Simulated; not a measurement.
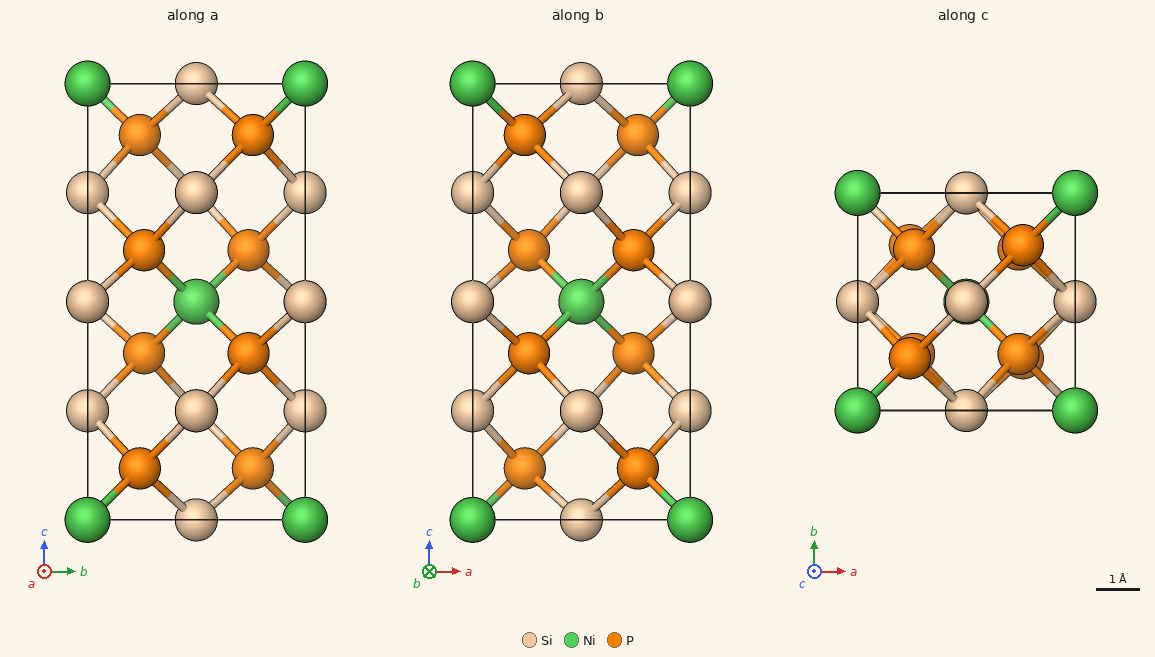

The figure gives a ball-and-stick picture of the atoms, viewed along the a axis, along the b axis and along the c axis. The conventional unit cell is outlined; an atom on or near a face, edge or corner is repeated at each equivalent position.

Size of the cell: a = 5.13 Å, b = 5.13 Å, c = 10.29 Å, α = 90.00°, β = 90.00°, γ = 90.00°.

The composition is Si₃NiP₄.

**Which of the Bravais lattices applies?**

Body-centred tetragonal.

**Determine the space group.**

I-42m (No. 121), with Si on 4d, Si on 2b, Ni on 2a and P on 8i.

**What does the coordination shell of Ni look like?**

Each Ni has four P in a tetrahedral arrangement at about 2.1 Å.

**Describe the connectivity.**

The bonds build a three-dimensional framework.

The model was built from a structure listed in the Materials Project. Atoms and cell were optimised with the program, DFT, LDA, plane waves, PAW.

Run time: the LDA relaxation behind this (8 atoms in its input) needed 38 s of wall time on 4 threads of Intel Xeon at 2.5 GHz (Skylake/Cascade Lake), with a peak memory of 0.51 GiB. The host was shared, so the time is rough. The program was a development build.
